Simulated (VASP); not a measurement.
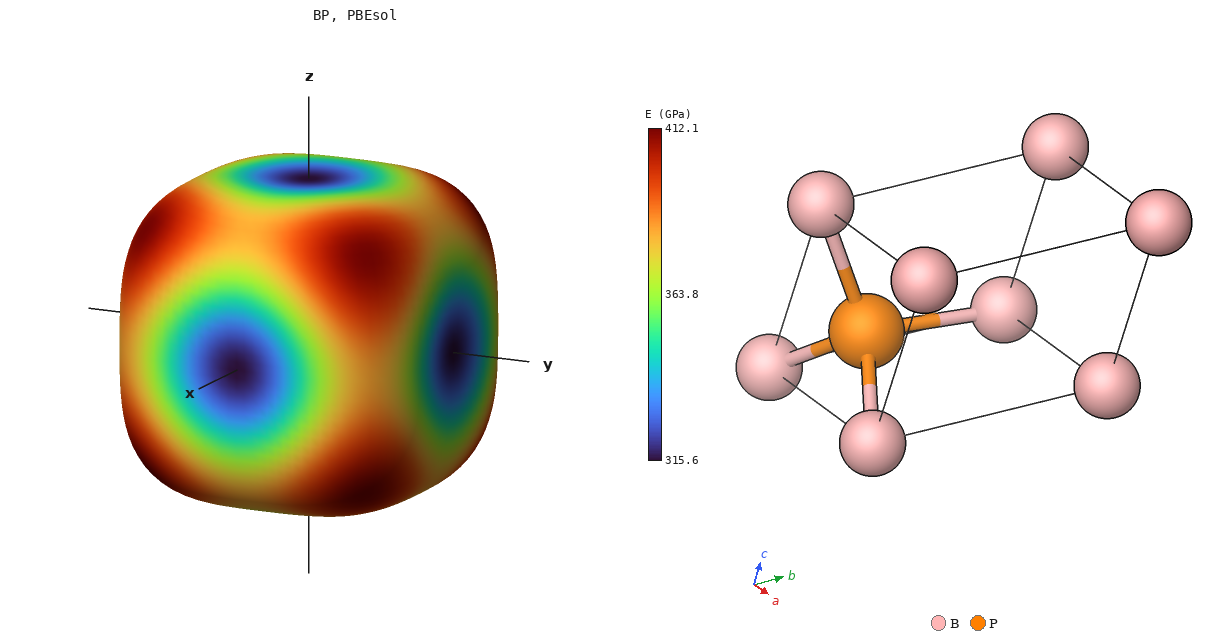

The picture above shows the Young's modulus as a surface whose radius and colour give its value in each direction for BP, space group F-43m (No. 216). The cell is drawn beside the plot.

Starting cell:
```yaml
crystal:
  lattice:
    - [0.00000, 2.26055, 2.26055]
    - [2.26055, 0.00000, 2.26055]
    - [2.26055, 2.26055, 0.00000]
  atoms:
    - { symbol: B, position: [0.00000, 0.00000, 0.00000] }
    - { symbol: P, position: [0.25000, 0.25000, 0.25000] }
```

Calculation (VASP 6.6.1): plane-wave DFT, no spin polarisation; elastic constants in Voigt order on the axes of the given cell. Level: PBEsol.

- k mesh: 10×10×10
- occupations: Gaussian
- smearing width: 0.03 eV
- potentials: VASP PAW PBE potentials, recommended
- wave cutoff: 600 eV
- read at: relaxed atoms

The cell shown is the relaxed one, at which the result was read.

Q: Between which limits does E lie over all directions?

A: Over all directions E runs from 316 to 412 GPa, a ratio of 1.31.

Q: What is E along the Cartesian axes and along their diagonal?

A: E is 316 GPa along x, y and z alike, and 412 GPa along the body diagonal x + y + z.

The PBEsol elastic-constant run behind this (2 atoms in its input) needed 14 min (wall time) on one MPI rank of Intel Xeon Platinum 8375C (Ice Lake). Command: `mpirun -np 1 vasp_std > vasp.out`. The host was shared, so the time is rough.
